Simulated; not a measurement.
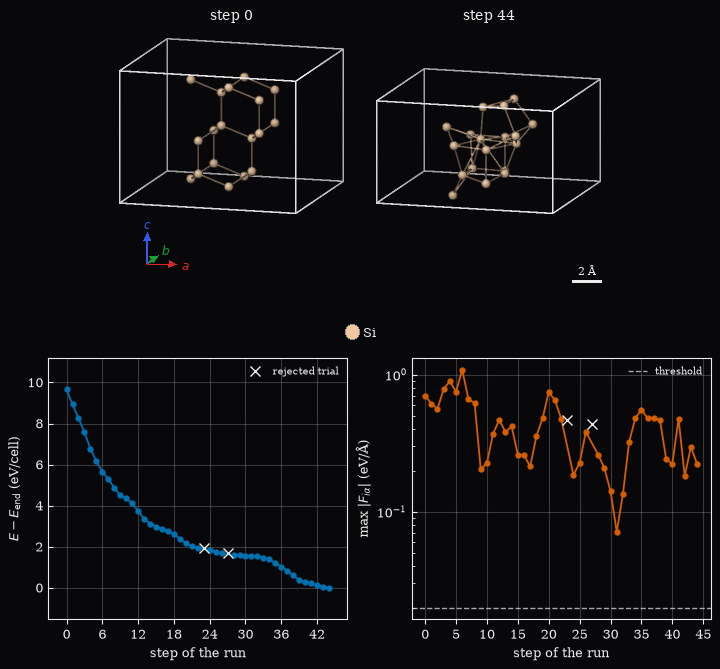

First and last geometry of a relaxation of a wire of composition Si, with the history of the run. Style: ball-and-stick. Shown: the cell of the calculation, with the vacuum cut short (origin shifted), slightly off an axis.

Case: wire along [1 1 1], 18 atoms a period.

Theory: DFT PBE, scalar-relativistic, plane waves, PAW.

Input
```yaml
crystal:
  lattice:
    - [14.6, 0.0, 0.0]
    - [0.0, 13.2, 0.0]
    - [0.0, 0.0, 9.4737579537]
  atoms:
    - { symbol: Si, position: [0.6147081934, 0.5, 0.25], spin: 0.3 }
    - { symbol: Si, position: [0.3088196777, 0.5, 0.9166666667], spin: 0.3 }
    - { symbol: Si, position: [0.3852918066, 0.3534982769, 0.0], spin: 0.3 }
    - { symbol: Si, position: [0.6911803223, 0.3534982769, 0.3333333333], spin: 0.3 }
    - { symbol: Si, position: [0.5382360645, 0.6465017231, 0.6666666667], spin: 0.3 }
    - { symbol: Si, position: [0.4617639355, 0.5, 0.5833333333], spin: 0.3 }
    - { symbol: Si, position: [0.3852918066, 0.6465017231, 0.0], spin: 0.3 }
    - { symbol: Si, position: [0.6911803223, 0.6465017231, 0.3333333333], spin: 0.3 }
    - { symbol: Si, position: [0.5382360645, 0.3534982769, 0.6666666667], spin: 0.3 }
    - { symbol: Si, position: [0.3852918066, 0.3534982769, 0.25], spin: 0.3 }
    - { symbol: Si, position: [0.6911803223, 0.3534982769, 0.5833333333], spin: 0.3 }
    - { symbol: Si, position: [0.5382360645, 0.6465017231, 0.9166666667], spin: 0.3 }
    - { symbol: Si, position: [0.6147081934, 0.5, 0.0], spin: 0.3 }
    - { symbol: Si, position: [0.3088196777, 0.5, 0.6666666667], spin: 0.3 }
    - { symbol: Si, position: [0.3852918066, 0.6465017231, 0.25], spin: 0.3 }
    - { symbol: Si, position: [0.6911803223, 0.6465017231, 0.5833333333], spin: 0.3 }
    - { symbol: Si, position: [0.5382360645, 0.3534982769, 0.9166666667], spin: 0.3 }
    - { symbol: Si, position: [0.4617639355, 0.5, 0.3333333333], spin: 0.3 }
basis:
  ecutwfc: 420
kpoints:
  mp_grid: { grid: [1, 1, 4] }
hamiltonian:
  xc: pbe
scf:
  occupations: { method: gaussian, width: 0.05 }
  lower_state_search: "off"
output:
  forces: true
  stress: true
  eigenvalues: true
  populations: true
  write_density: true
  write_potential: true
  elf: true
  volumetric_format: npy
magnetization:
  spin_polarized: true
relax:
  adjacent_minimum: "off"
  f_tol: 0.02
  max_steps: 45
  cell: { fix: [a, b, alpha, beta, gamma], stress_tol: 0.03 }
```

Launched with:
```bash
dft run input.yaml --threads 4 --pin off --max-ram 12288MiB --backend cpu --events-out ev --progress --plain --runs-dir out
```

Q: Did the run converge, and what did it change?

A: The relaxation stopped without meeting its thresholds, so the last structure isn't shown to be converged. It used up its limit of 45 steps. The energy falls by 9.657 eV per cell of the calculation in 42 accepted moves (44 points after the start). The largest force component goes from 0.7 to 0.22 eV/Å. The line search rejected the trial steps at points 23, 27 of the run, counted from 0. The largest moves relative to the layer's centre, 2.12 Å, are those of Si4 and Si8. Along the periodic axis the drawn cell goes c 9.474 → 7.325 Å (−22.7 %). Some distances before and after: Si4–Si17 4.535 → 2.420 Å, Si4–Si10 4.535 → 2.471 Å, Si10–Si14 4.535 → 2.506 Å, Si2–Si6 3.868 → 2.375 Å. New near contacts form: Si10–Si14 (4.54 → 2.51 Å), Si14–Si15 (4.54 → 2.51 Å), Si2–Si6 (3.87 → 2.38 Å), Si4–Si10 (4.54 → 2.47 Å). Near contacts open: Si6–Si14 (2.37 → 3.10 Å). Bond angles that change, for instance: Si3–Si2–Si7 109.5° → 62.0°, Si5–Si12–Si13 109.5° → 63.5°, Si5–Si6–Si9 109.5° → 65.6°. The program noted that the starting moments weren't kept. Cost: 14 min on 4 threads of Intel(R) Xeon(R) 6975P-C (Granite Rapids) (shared host), peak memory 2.4 GiB.

```
step  E − E(0), meV/atom  largest force component, eV/Å      note
   0                0.00                         0.7047          
   1              -40.40                         0.6148          
   2              -77.20                         0.5639          
   3             -115.98                         0.7839          
   4             -159.97                         0.8983          
   5             -194.43                         0.7506          
   6             -222.79                         1.0887          
   7             -241.94                         0.6645          
   8             -266.26                         0.6210          
   9             -286.42                         0.2040          
  10             -294.38                         0.2273          
  12             -328.49                         0.4681          
  14             -362.82                         0.4200          
  15             -370.94                         0.2598          
  17             -383.98                         0.2142          
  19             -404.35                         0.4810          
  21             -424.79                         0.6520          
  23             -429.75                         0.4675  rejected
  24             -433.41                         0.1856          
  26             -443.42                         0.3819          
  28             -447.27                         0.2611          
  30             -449.53                         0.1406          
  31             -450.40                         0.0714          
  33             -454.78                         0.3225          
  35             -468.95                         0.5569          
  37             -490.43                         0.4842          
  39             -515.40                         0.2408          
  40             -521.28                         0.2240          
  42             -529.72                         0.1822          
  44             -536.52                         0.2232
```
